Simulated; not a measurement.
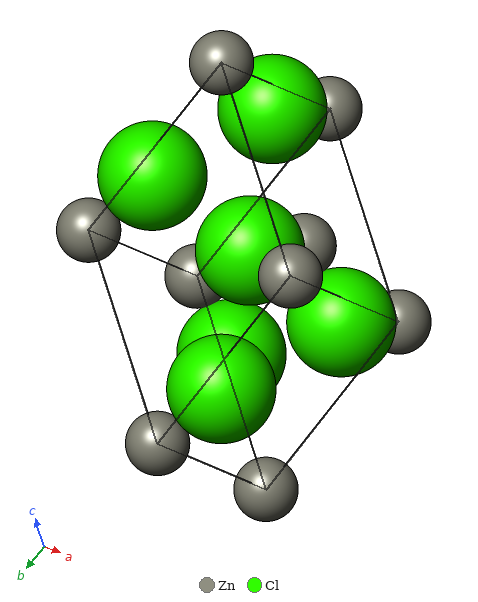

A space-filling rendering, viewed from a general direction. The lines enclose the simulation cell; boundary atoms appear with their images.

Input deck:
```yaml
crystal:
  lattice:
    - [-2.7156141288, 2.7156141288, 5.0760762344]
    - [2.7156141288, -2.7156141288, 5.0760762344]
    - [2.8115097277, 2.8115097277, -5.0760762344]
  atoms:
    - { symbol: Zn, position: [0.0014133675, 0.0014133675, 0.0] }
    - { symbol: Zn, position: [0.7514133675, 0.2514133675, 0.5] }
    - { symbol: Cl, position: [0.3695167696, 0.3575913116, 0.4785214487] }
    - { symbol: Cl, position: [0.6409953209, 0.1290698629, 0.0214785513] }
    - { symbol: Cl, position: [0.8790698629, 0.8909953209, 0.5214785513] }
    - { symbol: Cl, position: [0.1075913116, 0.6195167696, -0.0214785513] }
kpoints:
  mp_grid: { grid: [4, 4, 4] }
  band_path:
    path:
      - [0.0, 0.0, 0.0]
      - [0.0, 0.0, 0.5]
      - [0.25, 0.25, 0.25]
      - [0.0, 0.5, 0.0]
      - [0.5, 0.5, -0.5]
      - [0.3241006707, 0.6758993293, -0.3241006707]
      - [-0.3241006707, 0.3241006707, 0.3241006707]
      - [-0.1482013415, 0.1482013415, 0.5]
      - [0.5, 0.5, -0.1482013415]
    npoints: 1
hamiltonian:
  xc: hse06
scf:
  occupations: { method: fixed }
  n_extra_bands: 5
output:
  forces: true
  stress: true
  eigenvalues: true
```
Run as:
```sh
dft run input.yaml --threads 4 --pin off --max-ram 4608MiB --backend cpu --events-out ev --progress --plain --runs-dir out
```

Computed with an electronic-structure code, DFT, HSE06, plane waves, PAW. Settings: a kinetic-energy cutoff of 420 eV, k-grid 4×4×4, no spin polarisation.

**What is the band gap, if any?**

An insulator at this level, with a gap of 5.66 eV, direct.

**Would the cell expand or shrink if it could?**

The computed pressure is 1.0 GPa (compressed: it would expand).

It goes back to a structure as deposited in the Crystallography Open Database. The cell was then strained or its atoms displaced on purpose. The program was used for an electronic-structure calculation on it.

The HSE06 single point behind this (6 atoms in its input) took 1.8 min of wall time on 4 threads of Arm Neoverse V2, with a peak memory of 2.7 GiB. The host was shared, so the time is rough. The program was a development build.
